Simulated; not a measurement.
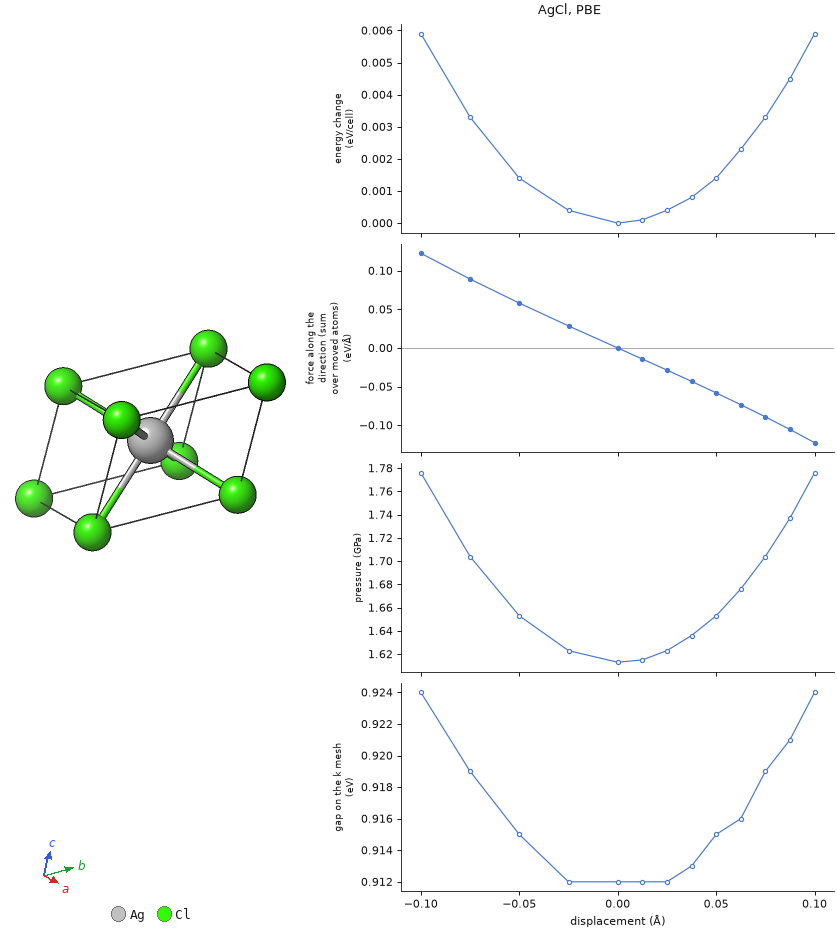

The figure shows the energy change, force along the direction (sum over moved atoms), pressure and gap on the k mesh against displacement for AgCl, space group Fm-3m (No. 225). The cell is drawn beside the plot.

Starting cell:
```xyz
2
Lattice="0.0000 2.7731 2.7731 2.7731 0.0000 2.7731 2.7731 2.7731 0.0000" Properties=species:S:1:pos:R:3 pbc="T T T"
Ag    2.7731    2.7731    2.7731
Cl    0.0000    0.0000    0.0000
```

Calculation: all atoms of one element of a crystal moved along a line, all else fixed, by plane-wave density functional theory with PAW datasets, free energies less that of the undisturbed cell, pressure positive in compression; scalar-relativistic. Level: PBE, no spin polarisation.

- wave cutoff: 420 eV
- k mesh: 8×8×8
- occupations: Gaussian
- smearing width: 0.05 eV
- k shift: (0, 0, 0) (mesh steps)
- start: as given
- moved element: Ag
- direction: (0, 0, −1) (Cartesian unit vector)

The points at displacement −0.075, −0.025, 0.05 and 0.1 follow from computed ones by symmetry.

Where does the curve of the energy change have its lowest point?

The lowest computed point is at displacement 0.0000 Å (0.0000 eV/cell).

Read off the course of the force along the direction (sum over moved atoms).

It falls from 0.1226 eV/Å at displacement −0.1000 Å to −0.1226 eV/Å at 0.1000 Å, and changes sign near 0.000 Å.

Caveats: reference crystal is not relaxed.

The computed values:

| displacement (Å) | energy change (eV/cell) | force along the direction (sum over moved atoms) (eV/Å) | pressure (GPa) | gap on the k mesh (eV) |
| --- | --- | --- | --- | --- |
| −0.1000 | 0.0059 | 0.1226 | 1.776 | 0.924 |
| −0.0750 | 0.0033 | 0.0892 | 1.704 | 0.919 |
| −0.0500 | 0.0014 | 0.0581 | 1.653 | 0.915 |
| −0.0250 | 0.0004 | 0.0286 | 1.623 | 0.912 |
| 0.0000 | 0.0000 | 0.0000 | 1.613 | 0.912 |
| 0.0125 | 0.0001 | −0.0143 | 1.615 | 0.912 |
| 0.0250 | 0.0004 | −0.0286 | 1.623 | 0.912 |
| 0.0375 | 0.0008 | −0.0432 | 1.636 | 0.913 |
| 0.0500 | 0.0014 | −0.0581 | 1.653 | 0.915 |
| 0.0625 | 0.0023 | −0.0734 | 1.676 | 0.916 |
| 0.0750 | 0.0033 | −0.0892 | 1.704 | 0.919 |
| 0.0875 | 0.0045 | −0.1055 | 1.737 | 0.921 |
| 0.1000 | 0.0059 | −0.1226 | 1.776 | 0.924 |

Time and hardware: 9 of the runs behind this (PBE single point; inputs of 2 atoms) needed 2.8 to 5.1 s of wall time each (median 3.8 s), on one thread of Arm Neoverse N1 or Arm Neoverse V1. Launch command: `dft run input.yaml --threads 1 --pin off --max-ram 2560MiB --backend cpu --events-out ev --progress --plain --runs-dir out`. The hosts were shared with other jobs. The program was a development build.
